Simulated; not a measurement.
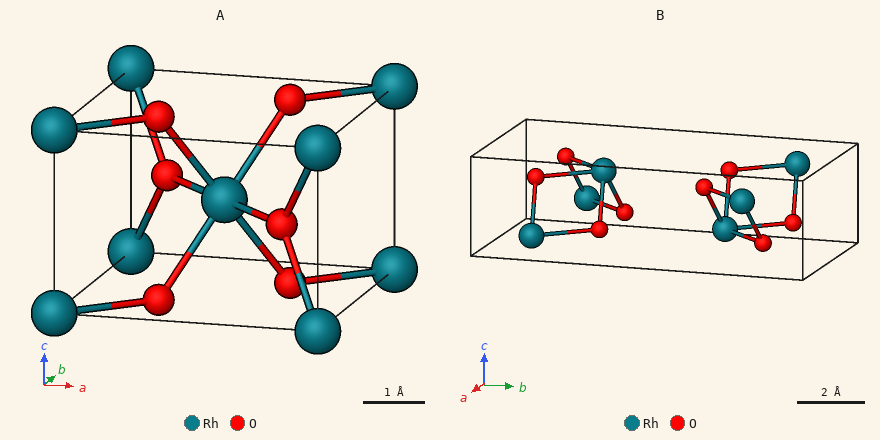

Two structures of RhO2, each relaxed to rest (conventional cells in solid outline, small ones repeated, not to one scale). Method: DFT PBE, scalar-relativistic, plane waves, PAW, without spin polarisation.

Which two forms are compared?

A: rutile, P4_2/mnm. B: 12 atoms a cell on a base-centred orthorhombic lattice, Cmcm.

Which structure is more stable?

A is lower, by 488 meV/atom at this level of theory (energies at zero smearing). Volumes: A 10.6, B 14.1 Å³/atom.

One or both may be structure types tried for this composition rather than known phases.

Cost: of two timed runs behind this (PBE cell relaxation), the shorter took 82 s of wall time and the longer 2.5 min, on one thread of Arm Neoverse V2 or Intel Xeon 6975P-C (Granite Rapids). Shared hosts; development build.
